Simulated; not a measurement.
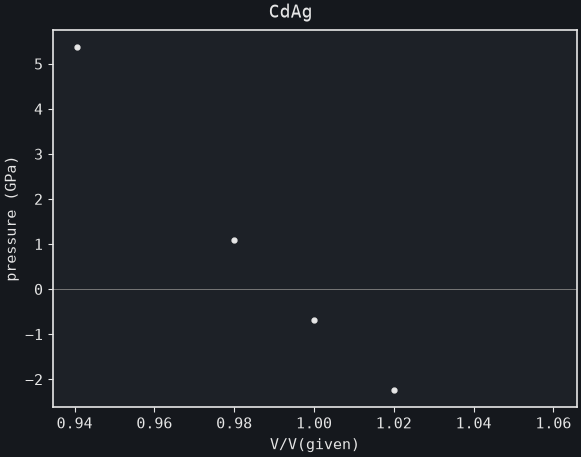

Plotted: pressure against V/V(given) for CdAg, space group Pm-3m (No. 221).

The given structure:
```yaml
crystal:
  lattice:
    - [3.35272, 0.00000, 0.00000]
    - [0.00000, 3.35272, 0.00000]
    - [0.00000, 0.00000, 3.35272]
  atoms:
    - { symbol: Cd, position: [0.50000, 0.50000, 0.50000] }
    - { symbol: Ag, position: [0.00000, 0.00000, 0.00000] }
```

Calculation: periodic Kohn-Sham DFT of a crystal at fixed atoms, scaled to the stated factor times the given cell; pressure positive in compression. Level: r2SCAN.

```tsv
setting	value
method	frozen-core PAW
relativity	scalar
k mesh	11×11×11
occupations	Fermi–Dirac
smearing width	0.05 eV
wave cutoff	500 eV
PAW set	soft_2
```

V(given) is 18.84 Å³/atom.

The point at V/V(given) 1.060 is left out of the plot. What does the calculation give there?

```csv
V/V(given),pressure (GPa)
1.060,-4.8
```

Note: PAW files made with PBE.

Time and hardware: 5 timed runs behind this (inputs of 2 atoms) took 7.7 to 21 s of wall time each (median 9.4 s), on one thread of Arm Neoverse V1. The hosts were shared, and the program was a development build.
